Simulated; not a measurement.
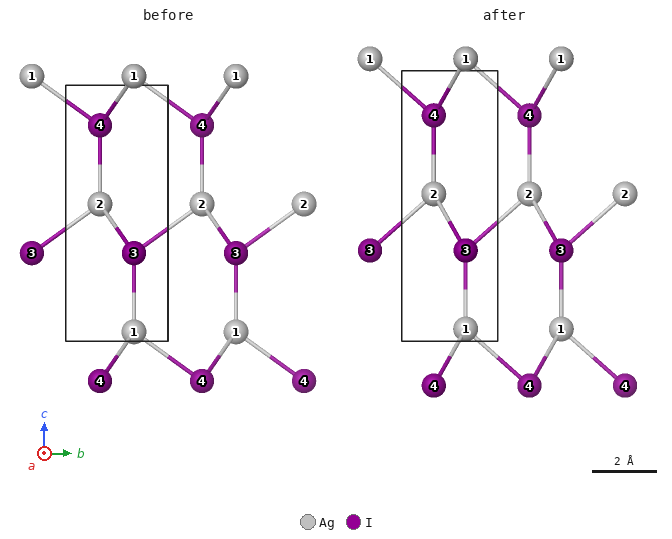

The structure of a crystal of AgI (set up in P6_3mc) before (left) and after (right) a relaxation, at one scale.

A ball-and-stick model of the cell of the calculation, repeated 1 × 2 × 1 with one cell outlined, seen along the a axis.

Case: relaxed at 30 GPa.

The calculation used DFT r2SCAN, scalar-relativistic, plane waves, PAW. (plane-wave cutoff 500 eV; k-point mesh 12 × 12 × 4; occupations gaussian; smearing width 0.02 eV; target pressure 30 GPa; no spin polarisation; cell and atoms relaxed; force threshold 0.008 eV/Å; at most 50 steps)

**What changed between the two?**

The run was cut off at its time limit before the relaxation converged, so the last structure is only a point on the way. The largest moves relative to the cell, 0.073 Å, are those of Ag1, Ag2, I3 and I4. I3 goes along −c. Largest moves by element: I 0.073 Å, Ag 0.073 Å. The drawn cell changes as follows: a = b 3.707 → 3.473 Å (−6.3 %), c 8.041 → 8.498 Å (+5.7 %); the volume changes by −7.2 %. Near-neighbour distances that change, for instance: Ag1–I4 2.640 → 2.681 Å, Ag1–I3 2.475 → 2.470 Å. Bond angles that change, for instance: Ag2–I3–Ag2 89.2° → 80.8°, I4–Ag1–I4 89.2° → 80.8°, Ag1–I3–Ag2 125.8° → 131.6°. The space group stays P6_3mc (No. 186). Over 6 accepted moves (7 points after the start) the energy rises by 265 meV per atom. With the target pressure of 30 GPa, the enthalpy E + pV changes by −59.5 meV per atom. The largest force component goes from 0.1 to 0.0048 eV/Å. The pressure goes from 24.46 to 29.99 GPa. The line search rejected the trial step at point 6 of the run, counted from 0. Cost: 6.2 min on 1 thread of Arm Neoverse V2, with other jobs on the host, peak memory 0.65 GiB.
